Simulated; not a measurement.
System: SiO₂, space group P3_121 (No. 152).

Starting cell:
```xyz
9
Lattice="4.9250 0.0000 0.0000 -2.4625 4.2651 0.0000 0.0000 0.0000 5.4175" Properties=species:S:1:pos:R:3 pbc="T T T"
Si    2.3115    0.0000    1.8058
Si   -1.1558    2.0018    3.6116
Si    1.3067    2.2633    0.0000
O     1.3750    1.1448    1.1644
O     3.2461    0.6184    2.9702
O     2.7664    2.5020    4.7760
O     0.3039    1.7632    4.2531
O    -1.0875    3.1204    2.4473
O     0.7836    3.6467    0.6414
```

Calculation: biaxial strain in the xy plane and strain along z of a crystal, fractional coordinates fixed, by plane-wave density functional theory with PAW datasets, free energies less that of the undisturbed cell. Level: r2SCAN, no spin polarisation.

- wave cutoff: 500 eV
- k mesh: 6×6×4
- occupations: Gaussian
- smearing width: 0.05 eV
- k shift: (0, 0, 0) (mesh steps)
- start: relaxed

What does the calculation give for the map of the energy change over strain zz and strain xx = yy? The grid: strain zz −0.05, −0.025, 0, 0.025, 0.05 ; strain xx = yy −0.05, −0.025, 0, 0.025, 0.05.

At the origin the energy is lower than all eight neighbouring grid points, so a minimum lies at or close to the given structure. The energy change is least, 0 meV/atom, at strain zz of 0 and strain xx = yy of 0, and largest, 207 meV/atom, at strain zz of −0.05 and strain xx = yy of −0.05. Near the origin the softest direction lies along strain zz, turned by about 23° so that strain xx = yy takes the opposite sign; the curvature across the valley is 5.8 times that along it.

Energy change (meV/atom); rows strain xx = yy, columns strain zz:
```json
{"": "-0.05", "-0.05": "207", "-0.025": "142", "0": "98", "0.025": "71", "0.05": "62"}
{"": "-0.025", "-0.05": "91", "-0.025": "48", "0": "23", "0.025": "15", "0.05": "22"}
{"": "0", "-0.05": "32", "-0.025": "8", "0": "0", "0.025": "7", "0.05": "28"}
{"": "0.025", "-0.05": "22", "-0.025": "14", "0": "21", "0.025": "41", "0.05": "74"}
{"": "0.05", "-0.05": "54", "-0.025": "60", "0": "79", "0.025": "111", "0.05": "154"}
```

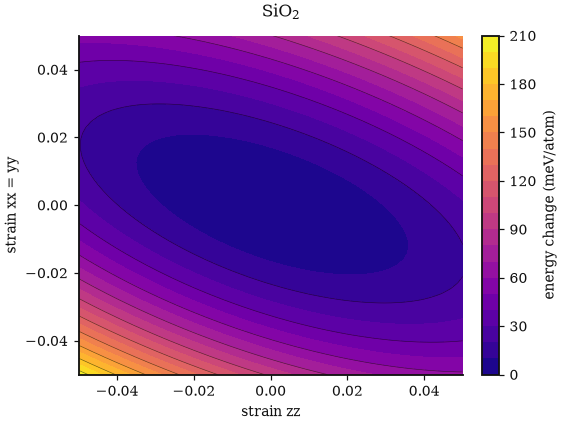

Timing: 25 of the runs behind this (r2SCAN single point; inputs of 9 atoms) took 7.5 to 13 s of wall time each (median 11 s), on 2 threads of Intel Xeon at 2.7 GHz or virtual AMD Turin (Zen 5). Launch command: `dft run input.yaml --threads 2 --pin off --max-ram 5120MiB --backend cpu --events-out ev --progress --plain --runs-dir out`. The hosts were shared with other jobs. The program was a development build.
